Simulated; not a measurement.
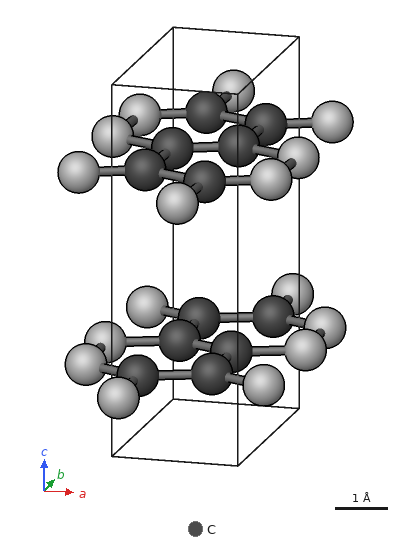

Ball-and-stick representation of a periodic structure, projected slightly off an axis. The conventional unit cell is drawn as a box. Atoms just outside the outline that bond to atoms inside are added, in fainter colours.

Cell parameters: a = 2.545 Å, b = 4.363 Å, c = 7.497 Å, α = 90.00°, β = 90.00°, γ = 90.00°.

Question: How many atoms does the box hold, once sharing is allowed for?

Answer: 8 (carbon), counting shared atoms by their share.

Question: Which Bravais lattice does it have?

Answer: Base-centred orthorhombic.

Question: State the space group and its number.

Answer: C222 (No. 21), with C on 8l.

Question: Which atoms are bonded to C?

Answer: Each C has three C at about 1.3 to 1.7 Å.

Question: What extended units do the bonds make?

Answer: The bonds build C layers parallel to (001).

The cell started as a structure listed in the Materials Project. The cell was then strained or its atoms displaced on purpose. The program was used for an electronic-structure calculation on it.

At this level of theory the cell isn't at rest (stretched, at -6 GPa and force components up to 6.7 eV/Å), so its distances can differ from those at equilibrium, the more so the softer the solid.

The PBEsol single point behind this (4 atoms in its input) took 35 s (wall time) on one thread (processor not recorded). The program was a development build.
